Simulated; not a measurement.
## What a change does: single-point calculation on TlF

System: TlF (C2/m, 2 atoms in the cell).
Method of run A: DFT PBE+D3(BJ), scalar-relativistic, plane waves, PAW, no spin polarisation.

The structure derives from an entry of the Crystallography Open Database. Text and figures count atoms from 1; the logs count them from 0 in places.

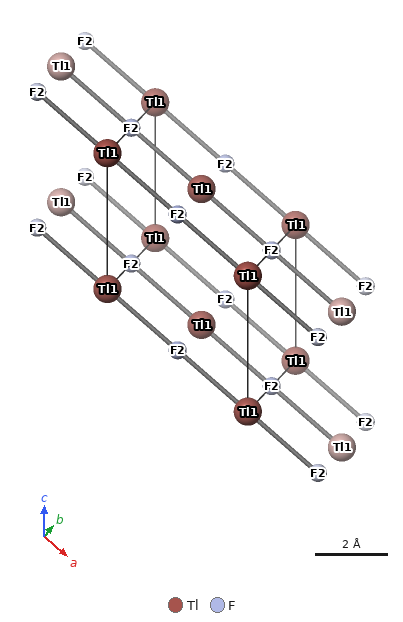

Fig. 1: The structure as given in the input (ball-and-stick view of the cell 2 times as large as that of the calculation, set on its symmetry axes, seen slightly off an axis; neighbours outside the cell are drawn fainter; atoms are numbered from 1 in the order of the input).

The input, run A:
```yaml
crystal:
  lattice:
    - [-0.0608, 2.7475, 3.04]
    - [2.5292, 0.0, 2.9882]
    - [2.59, 2.7475, -0.0518]
  atoms:
    - { symbol: Tl, position: [0.0, 0.0, 0.0] }
    - { symbol: F, position: [0.5, 0.5, 0.5] }
basis:
  ecutwfc: 420
kpoints:
  mp_grid: { grid: [8, 8, 8] }
hamiltonian:
  xc: pbe
  dispersion: d3bj
scf:
  occupations: { method: gaussian, width: 0.05 }
output:
  forces: true
  stress: true
  eigenvalues: true
```

Hardware: 1 thread of an x86-64 CPU, shared host.

Output, shortened to warnings, some set-up lines, iterations and results (run A):
```
Basis set: ecut = 420 eV, 849 PW (Γ), exchange–correlation on 60×54×54 points (8 copies of the dense FFT grid, shifted against one another)
Symmetry: 4 space group operations
k-points: 150 of 512
Initial density: superposition of atomic densities (neutral atoms: chi_scale 0, normalization atom), corrected by the library's trained network
[...]
SCF iter   1: F=—  HF=-12253.375478 eV  |F-HF|=—  |Δ(HF+E_count)|=         —  Δρ=1.73e-3  dr2=2.57e-4  ethr=1.77e-3  ⟨swp⟩=6.0  Hψ=11612  notcnv=0
SCF iter   2: F=—  HF=-12253.374650 eV  |F-HF|=—  |Δ(HF+E_count)|=   8.29e-4  Δρ=8.11e-4  dr2=5.20e-5  ethr=1.28e-6  ⟨swp⟩=2.0  Hψ=4507  notcnv=0
SCF iter   3: F=—  HF=-12253.374701 eV  |F-HF|=—  |Δ(HF+E_count)|=   5.14e-5  Δρ=1.22e-4  dr2=4.58e-6  ethr=2.60e-7  ⟨swp⟩=2.0  Hψ=3508  notcnv=0
SCF iter   4: F=—  HF=-12253.374702 eV  |F-HF|=—  |Δ(HF+E_count)|=   7.00e-7  Δρ=1.11e-4  dr2=3.60e-6  ethr=2.29e-8  ⟨swp⟩=2.0  Hψ=3598  notcnv=0
SCF iter   5: F=—  HF=-12253.374701 eV  |F-HF|=—  |Δ(HF+E_count)|=   7.43e-7  Δρ=3.05e-5  dr2=2.46e-7  ethr=1.80e-8  ⟨swp⟩=2.0  Hψ=2491  notcnv=0
SCF iter   6: F=-12253.374701 eV  HF=-12253.374701 eV  |F-HF|=9.98e-9  |Δ(HF+E_count)|=   2.29e-8  Δρ=7.79e-6  dr2=1.49e-8  ethr=5.00e-10  ⟨swp⟩=4.1  Hψ=6484  notcnv=0
SCF 1 converged in 6 iterations: F = -12253.374701 eV  dr2 = 1.49e-8
SCF converged after 6 iterations
Free energy (F): -12253.374701 eV
Harris-Foulkes:  -12253.374701 eV  (|F-HF|=9.98e-9)
Internal energy: -12253.374701 eV  (E = F + TS)
E sigma→0 (E₀):  -12253.374701 eV
Fermi energy:    6.663881 eV
--- Per-component energies (eV) ---
  E_band       = -47.280015
  E_kinetic    = 538.496684
  E_local      = -1543.906635  (includes V_loc(G=0)·N_el)
  E_nonlocal   = 391.510855
  E_hartree    = 573.351600
  E_xc         = -311.538770
  E_vxc        = -245.233049  (∫ρ·V_xc dr)
  E_paw        = -10362.146643  (= ΣΔE_a)
  E_vpaw       = -334.857935  (= ΣTr[D̂ρ^β])
  E_aug_tail   = 0.002082  (compensation charges beyond the density's cutoff)
  E_ewald      = -1538.805675
  E_disp       = -0.338199  (pairwise vdW)
  E_smearing   = -0.000000  (= −TS)
  E_closure    = 0.000000  (closes the sum)
  Σ components = -12253.374701   (vs F -12253.374701, Δ=0.00e0)
--- Forces (eV/Å), atoms counted from 1 ---
  atom   1  Tl     0.00000000     0.00000000    -0.00000000
  atom   2  F      0.00000000    -0.00000000     0.00000000
  max |Σ_I F_I| component: 3.47e-29 eV/Å
--- Stress (GPa, compression-positive) ---
        6.574302      -0.000000       0.074628
       -0.000000       2.296942       0.000000
        0.074628       0.000000      -1.081417
  P = ⅓ Tr σ = 2.5966 GPa (25.966 kbar)
```

For run B the input was changed thus:
```diff
-    - [-0.0608, 2.7475, 3.04]
-    - [2.5292, 0.0, 2.9882]
-    - [2.59, 2.7475, -0.0518]
+    - [0.0152, 2.7475, 3.04]
+    - [2.6052, 0.0, 3.05295]
+    - [2.59, 2.7475, 0.01295]
```

Predict how the results change.

With the same functional and potentials, run B lies 0.32 meV per atom lower. The gap on the mesh goes from 1.87 to 1.92 eV. The number of SCF iterations is the same. The plane waves at Γ go from 849 to 839.

Output, shortened to warnings, some set-up lines, iterations and results (run B):
```
Basis set: ecut = 420 eV, 839 PW (Γ), exchange–correlation on 60×54×54 points (8 copies of the dense FFT grid, shifted against one another)
Symmetry: 4 space group operations
k-points: 150 of 512
Initial density: superposition of atomic densities (neutral atoms: chi_scale 0, normalization atom), corrected by the library's trained network
[...]
SCF iter   1: F=—  HF=-12253.376105 eV  |F-HF|=—  |Δ(HF+E_count)|=         —  Δρ=1.71e-3  dr2=2.49e-4  ethr=1.77e-3  ⟨swp⟩=6.0  Hψ=11661  notcnv=0
SCF iter   2: F=—  HF=-12253.375280 eV  |F-HF|=—  |Δ(HF+E_count)|=   8.24e-4  Δρ=8.15e-4  dr2=5.25e-5  ethr=1.24e-6  ⟨swp⟩=2.0  Hψ=4505  notcnv=0
SCF iter   3: F=—  HF=-12253.375334 eV  |F-HF|=—  |Δ(HF+E_count)|=   5.40e-5  Δρ=2.24e-4  dr2=1.59e-5  ethr=2.62e-7  ⟨swp⟩=2.0  Hψ=3590  notcnv=0
SCF iter   4: F=—  HF=-12253.375332 eV  |F-HF|=—  |Δ(HF+E_count)|=   2.60e-6  Δρ=9.63e-5  dr2=2.65e-6  ethr=7.94e-8  ⟨swp⟩=2.0  Hψ=3597  notcnv=0
SCF iter   5: F=-12253.375331 eV  HF=-12253.375331 eV  |F-HF|=5.25e-8  |Δ(HF+E_count)|=   3.90e-7  Δρ=2.02e-5  dr2=9.04e-8  ethr=1.33e-8  ⟨swp⟩=2.1  Hψ=2591  notcnv=0
SCF iter   6: F=-12253.375331 eV  HF=-12253.375331 eV  |F-HF|=1.14e-9  |Δ(HF+E_count)|=   9.72e-8  Δρ=2.96e-6  dr2=1.96e-9  ethr=4.52e-10  ⟨swp⟩=2.2  Hψ=6943  notcnv=0
SCF 1 converged in 6 iterations: F = -12253.375331 eV  dr2 = 1.96e-9
SCF converged after 6 iterations
Free energy (F): -12253.375331 eV
Harris-Foulkes:  -12253.375331 eV  (|F-HF|=1.14e-9)
Internal energy: -12253.375331 eV  (E = F + TS)
E sigma→0 (E₀):  -12253.375331 eV
Fermi energy:    6.664579 eV
--- Per-component energies (eV) ---
  E_band       = -47.339769
  E_kinetic    = 538.501325
  E_local      = -1544.464824  (includes V_loc(G=0)·N_el)
  E_nonlocal   = 391.512207
  E_hartree    = 573.599498
  E_xc         = -311.542454
  E_vxc        = -245.237279  (∫ρ·V_xc dr)
  E_paw        = -10362.143599  (= ΣΔE_a)
  E_vpaw       = -334.852664  (= ΣTr[D̂ρ^β])
  E_aug_tail   = 0.002082  (compensation charges beyond the density's cutoff)
  E_ewald      = -1538.501532
  E_disp       = -0.338034  (pairwise vdW)
  E_smearing   = -0.000000  (= −TS)
  E_closure    = -0.000000  (closes the sum)
  Σ components = -12253.375331   (vs F -12253.375331, Δ=0.00e0)
--- Forces (eV/Å), atoms counted from 1 ---
  atom   1  Tl     0.00000000     0.00000000    -0.00000000
  atom   2  F      0.00000000     0.00000000     0.00000000
  max |Σ_I F_I| component: 2.96e-29 eV/Å
--- Stress (GPa, compression-positive) ---
        6.607134      -0.000000      -0.018342
       -0.000000       2.323633       0.000000
       -0.018342       0.000000      -1.088429
  P = ⅓ Tr σ = 2.6141 GPa (26.141 kbar)
```

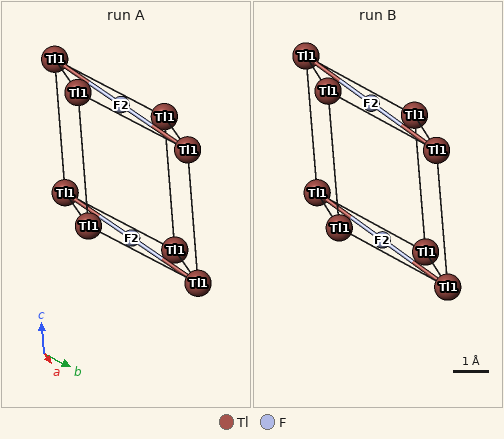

Fig. 2: The two input geometries at one scale (ball-and-stick view of the reduced cell, seen slightly off an axis). The atoms keep their places relative to the cell (all moves are under 0.005 Å). The drawn cell changes at constant volume: a = b stay at 3.776 Å, c 3.915 → 4.013 Å (+2.5 %), α 115.6° → 116.6°, β 115.6° → 116.6°.

The two runs side by side:

```tsv
quantity	run A	run B
outcome	converged	converged
free energy per atom (eV)	−6126.6874	−6126.6877
gap on the mesh (eV)	1.87	1.92
pressure (GPa)	2.60	2.61
volume per atom (Å³)	21.62	21.63
largest force (eV/Å)	0.000	0.000
SCF iterations	6	6
irreducible k-points	150	150
plane waves at Γ	849	839
wall time (shared host)	5.3 s	4.8 s
```

For both runs: Spin–orbit coupling is left out, which matters for Tl.
